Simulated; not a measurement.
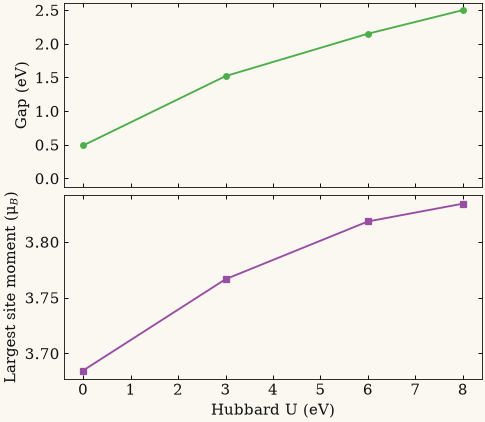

Band gap on the k mesh and largest site moment against U.

System: CrBr2, space group C2/m, 3 atoms in the primitive cell; a = 4.17 Å, b = 4.17 Å, c = 6.51 Å, α = 95.76°, β = 95.76°, γ = 52.12°. A Hubbard U on Cr d is varied; the state is ferromagnetic throughout. PBEsol, all-electron LAPW, collinear spin, no spin-orbit coupling, 10×10×5 k mesh.

**What does U do to the gap and the moment?**

The gap goes from 0.49 eV at U = 0 eV to 2.50 eV at U = 8 eV. For each eV of U it grows by 0.34 eV at first and by 0.18 eV at the end. The largest site moment rises from 3.68 to 3.83 μB.

| U (eV) | gap (eV) | moment (μB) |
| --- | --- | --- |
| 0 | 0.49 | 3.68 |
| 3 | 1.52 | 3.77 |
| 6 | 2.15 | 3.82 |
| 8 | 2.50 | 3.83 |

Spin-orbit coupling is left out, which matters for Br. The magnetic state is the one that this start led to; another may lie lower. The cell is a database's computed one. LDA, GGA and most meta-GGA functionals understate gaps. The size of a U depends on the program's projectors, so values don't carry over to other programs.

Time and hardware: 4 timed runs behind this (inputs of 3 atoms) needed 1.7 to 6.8 min of wall time each, on 2 threads of Arm Neoverse V2. Launch command: `dft run input.yaml --threads 2 --pin off --max-ram 6144MiB --backend cpu --events-out ev --progress --plain --runs-dir out`. The hosts were shared, and the program was a development build.
